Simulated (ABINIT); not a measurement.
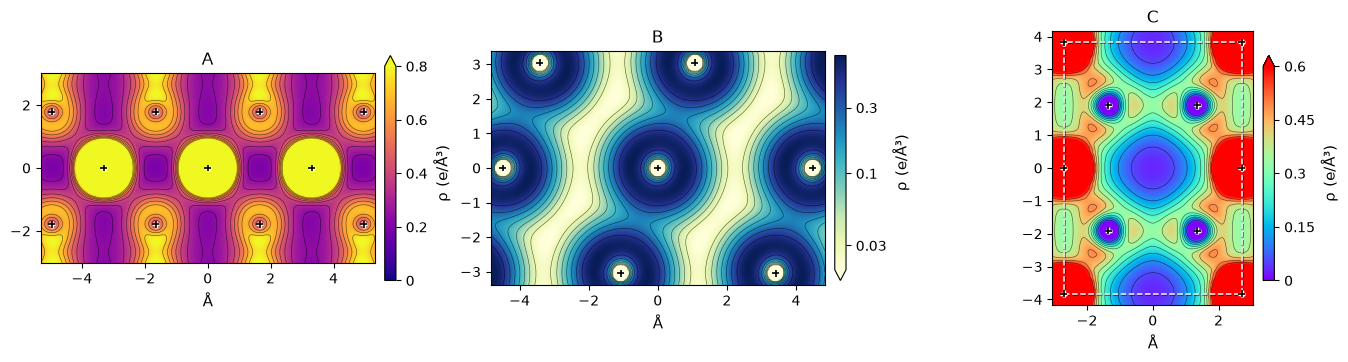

The valence pseudo-density of 3 systems, each on a plane through atoms (crosses mark nuclei in the plane).

These are results of ABINIT 10.8.3, Kohn-Sham DFT of a periodic cell, PBE, JTH PAW PBE v2.0, not measurements.

System 1: Si2Ni, the (110) plane of the conventional cell. Space group Fm-3m; spin-polarised.

```xyz
12
Lattice="5.4060 0.0000 0.0000 0.0000 5.4060 0.0000 0.0000 0.0000 5.4060" Properties=species:S:1:pos:R:3 pbc="T T T"
Ni    0.0000    0.0000    0.0000
Ni    2.7030    2.7030    0.0000
Ni    2.7030    0.0000    2.7030
Ni    0.0000    2.7030    2.7030
Si    4.0545    1.3515    1.3515
Si    1.3515    4.0545    1.3515
Si    1.3515    1.3515    4.0545
Si    4.0545    4.0545    4.0545
Si    1.3515    1.3515    1.3515
Si    4.0545    4.0545    1.3515
Si    4.0545    1.3515    4.0545
Si    1.3515    4.0545    4.0545
```

System 2: I, the (111) plane of the conventional cell. Space group Fmmm; a cell that goes back to a database of computed crystals (as listed there, or changed since), not necessarily the ambient phase.

```
I
1.0
     4.38449    0.00000    0.00000
     0.00000    4.73120    0.00000
     0.00000    0.00000    7.81968
I
4
Direct
  0.00000 0.00000 0.00000
  0.50000 0.50000 0.00000
  0.50000 0.00000 0.50000
  0.00000 0.50000 0.50000
```

System 3: NbB2, the (110) plane of the conventional cell. Space group P6/mmm; computed pressure about 6 GPa in this cell.

```
Nb B
1.0
     3.08600    0.00000    0.00000
    -1.54300    2.67255    0.00000
     0.00000    0.00000    3.30600
Nb B
1 2
Direct
  0.00000 0.00000 0.00000
  0.66667 0.33333 0.50000
  0.33333 0.66667 0.50000
```

**Match each panel to its system.**

Panel A is system 3, NbB2: the plane holds Nb and B. Nb–B (2.43 Å): the density is about 0.4 e/Å³ at the midpoint. Panel B is system 2, I: the plane holds I. I–I (3.23 Å): the density is about 0.21 e/Å³ at the midpoint. Panel C is system 1, Si2Ni: the plane holds Ni and Si. Si–Ni (2.34 Å): ρ is about 0.47 e/Å³ halfway.

Run times: 3 timed runs behind this (PBE single point) took 5.6 to 92 s of wall time each, on one thread of Arm Neoverse V2. Launch command: `abinit run.abi > log 2>&1`. The hosts were shared, so the times are rough.
